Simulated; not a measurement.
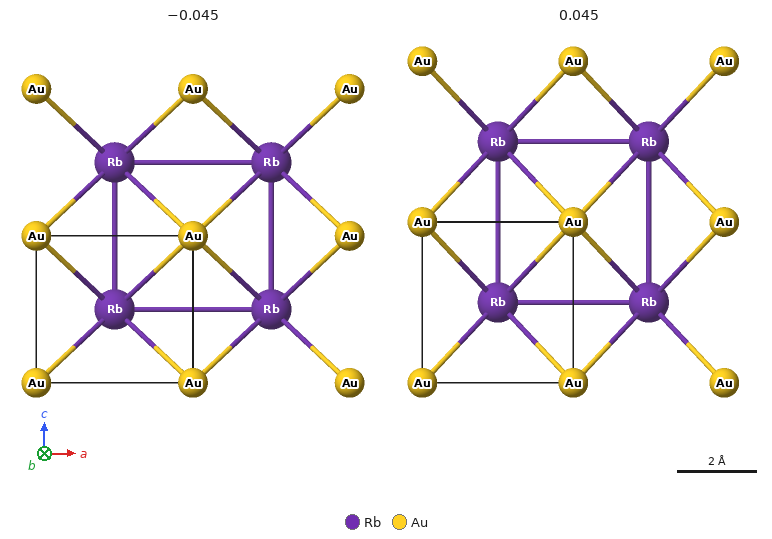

A crystal of RbAu (set up in Pm-3m), under uniaxial strain along c (a, b relaxed, atoms fixed by symmetry), with energies (extrapolated to zero smearing) counted from the relaxed crystal, which is the row at zero. The picture shows the first and the last member. The picture is a ball-and-stick view of the cell of the calculation, repeated 2 × 1 × 2 with one cell outlined, seen along the b axis.

Computed with an electronic-structure code: DFT LDA, scalar-relativistic, plane waves, PAW. Settings: plane-wave cutoff 420 eV; k-point mesh 14 × 14 × 14; occupations gaussian; smearing width 0.1 eV; no spin polarisation; force threshold 0.008 eV/Å.

```
strain  energy (meV/atom)  a (Å)  c (Å)
−0.045               2.22  3.972  3.727
 −0.03               1.00  3.949  3.785
−0.015                  ?      ?      ?
   0.0               0.00  3.902  3.902
 0.015               0.27  3.877  3.961
  0.03               1.08  3.853  4.019
 0.045               2.46  3.828  4.078
```

Q: Estimate the missing row from the others, and compare with the calculation.

A: A parabola through three neighbouring rows (−0.045, −0.03, 0.0) gives, with Lagrange weights, (−0.3333)(2.22) + (1.0000)(1.00) + (0.3333)(0.00) = 0.26 meV/atom. The calculation gives 0.25 meV/atom (a = 3.925 Å, c = 3.844 Å). The estimate is 0.01 meV/atom too high. From the first member to the last: Rb–Rb 3.727 → 4.078 Å, Rb–Rb 3.972 → 3.828 Å, Au–Rb 3.371 → 3.389 Å.

The whole series:

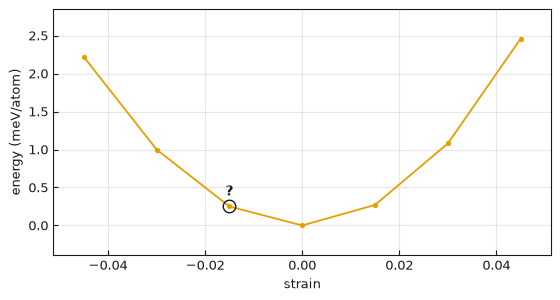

Each member starts from this one structure; whether another phase lies lower wasn't checked.

Wall-clock times with 2 atoms in the input, where recorded: LDA single point, 6.8 s on one thread of Arm Neoverse V1; LDA cell relaxation (6 runs), 64 to 82 s each on one thread of Intel Xeon Platinum 8259CL (Skylake/Cascade Lake). Launch command: `dft run input.yaml --threads 1 --pin off --max-ram 2560MiB --backend cpu --events-out ev --progress --plain --runs-dir out`. Each time covers all that its run computed. The hosts were shared, and the program was a development build.
